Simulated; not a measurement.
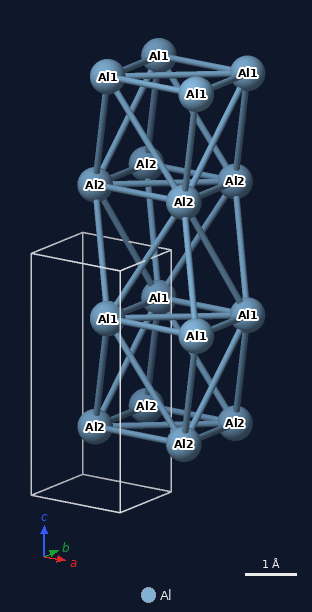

This is a symmetric starting cell of Al. Style: ball-and-stick. Shown: the cell of the calculation, repeated 2 × 2 × 2 with one cell outlined, slightly off an axis.

Level of theory: DFT PBE, scalar-relativistic, plane waves, PAW. Settings: plane-wave cutoff 420 eV; k-point mesh 14 × 14 × 8; occupations gaussian; smearing width 0.1 eV; no spin polarisation.

The variant: The cell is strained by +4.8 % along [2 1 0], +3.2 % along [0 1 1], +2.2 % along [0 3 −1] (volume +10.5 %) and atoms are displaced by 0.10 Å relative to the cell: Al1 0.10 Å along [2 1 0]. No relaxation follows. The starting cell wasn't computed here and needn't be at equilibrium, so the pressure needn't be due to the change alone.

Input
```yaml
crystal:
  lattice:
    - [2.9301284834, 0.0281245535, -0.0054561634]
    - [-1.4407076638, 2.4953715788, 0.0109362484]
    - [-0.009441689, 0.0164012845, 5.0128068315]
  atoms:
    - { symbol: Al, position: [0.7077233409, 0.3538616655, 0.75] }
    - { symbol: Al, position: [0.2922766591, 0.6461383345, 0.25] }
basis:
  ecutwfc: 420
kpoints:
  mp_grid: { grid: [14, 14, 8] }
hamiltonian:
  xc: pbe
scf:
  occupations: { method: gaussian, width: 0.1 }
output:
  forces: true
  stress: true
  eigenvalues: true
```

Launched with:
```bash
dft run input.yaml --threads 1 --pin off --max-ram 1331MiB --backend cpu --events-out ev --progress --plain --runs-dir out
```

Question: What is the effect?

Answer: The pressure is −5.7 GPa (not all of it need come from the change, since the unchanged cell can be under pressure at this level too). The principal stresses (compression positive) are −5.1 GPa roughly along b, −5.6 GPa along [0 1 −3], −6.3 GPa along [2 1 0]. The largest forces, 0.12 eV/Å, act on Al1 and Al2; on Al1 it points along [−2 −1 0]. The forces point straight back along the displacements (cosine −1.00). Some distances before and after: Al–Al 2.925 → 2.917 to 3.088 Å, Al–Al 2.812 → 2.881 to 2.930 Å. The space group (tolerance 0.01 Å) goes from P6_3/mmc (No. 194) to C2/c (No. 15).

The changed structure in the same view:

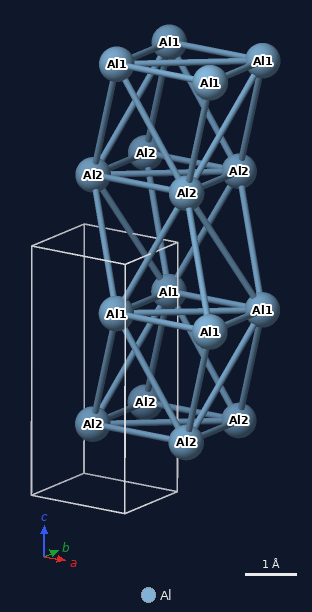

Run time: the PBE single point behind this (2 atoms in its input) took 5.7 s (wall time) on one thread (processor not recorded). The program was a development build.
